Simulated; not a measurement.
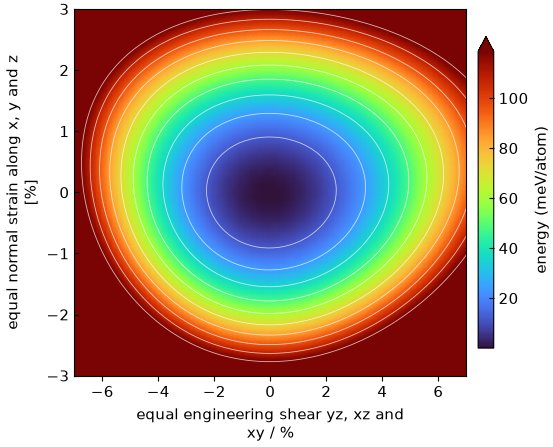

Energy landscape of W (Im-3m, No. 229; 1 atom in the cell). The energy is mapped over two homogeneous strains (x, y and z along the cube axes). The first coordinate is: equal engineering shear yz, xz and xy; the second: equal normal strain along x, y and z. Nothing is relaxed (symmetry fixes all fractional coordinates). The scan uses a 7 × 7 grid. Points are written as (first, second). All energies are given in meV/atom relative to the lowest grid point. Theory: DFT LDA, scalar-relativistic, plane waves, PAW. Settings: cutoff 420 eV, k-mesh 20×20×20, gaussian smearing 0.15 eV, no spin polarisation.

The picture shows a smooth colour map with a few white contour lines, one colour for all values above the top of the scale. Between grid points the surface is interpolated. 

What does the map say about the system?

Answer. The lowest grid point is at (0.00 %, 0 %). It is the only kind of minimum in the scanned range. The highest grid point, (−7.00 %, −3 %), lies 332 meV/atom above the lowest. Round the minimum the two coordinates are nearly uncoupled.

Each point was launched as `dft run input.yaml --threads 1 --pin off --max-ram 2048MiB --backend cpu --events-out ev --progress --plain --runs-dir out`. The whole map (49 points run) took 6.8 min on 1 thread of Arm Neoverse V1 (shared host).

PAW datasets: the set soft_1.
